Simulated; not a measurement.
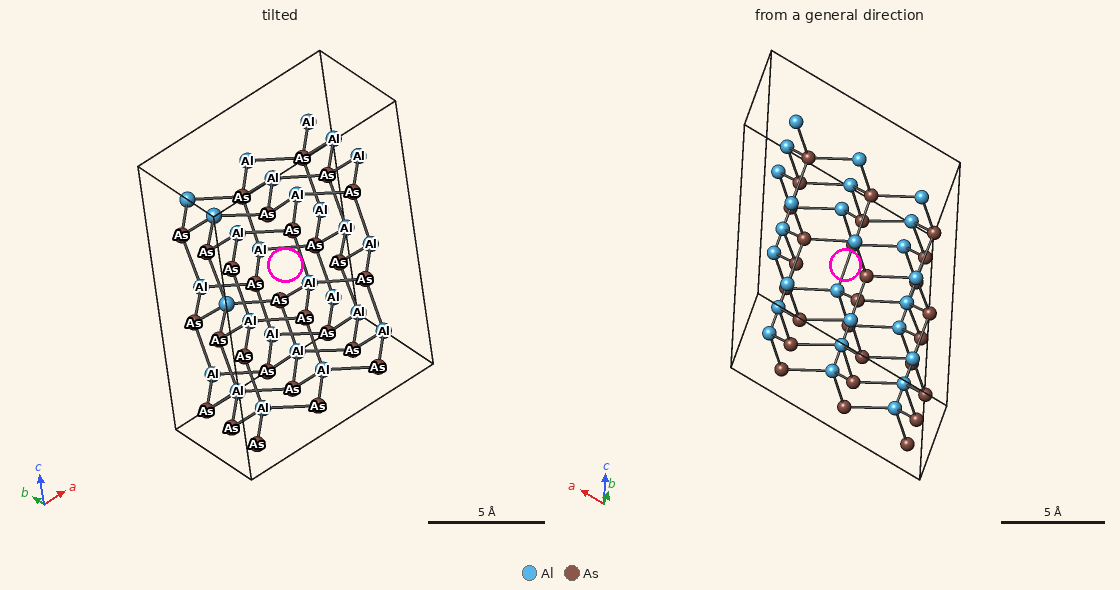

Ball-and-stick drawing of the structure, looking slightly off an axis and from a general direction. The supercell is outlined; an atom on or near a face, edge or corner is repeated at each equivalent position. The host is AlAs, in a cell of 54 sites, and the cell carries a charge of -2. A ring marks the defect's site.

### How does this supercell depart from the perfect host?

An aluminium vacancy. Around the empty site lie four As at about 2.4 Å.

Level of theory and settings: DFT PBE, scalar-relativistic, plane waves, PAW, a 420 eV plane-wave basis, a 1×1×1 mesh of k-points, Gaussian smearing of 0.01 eV, collinear spins.

### Does the defective cell carry a moment?

Yes, a net moment of 1.0 μB per cell in this solution.

The atoms were relaxed in the host's cell with the program, DFT PBE, scalar-relativistic, plane waves, PAW.

Run time: the PBE relaxation behind this (53 atoms in its input) needed 25 s on 4 threads of virtual AMD Turin (Zen 5), with a peak memory of 2.5 GiB. The machine was shared with other jobs. The program was a development build.
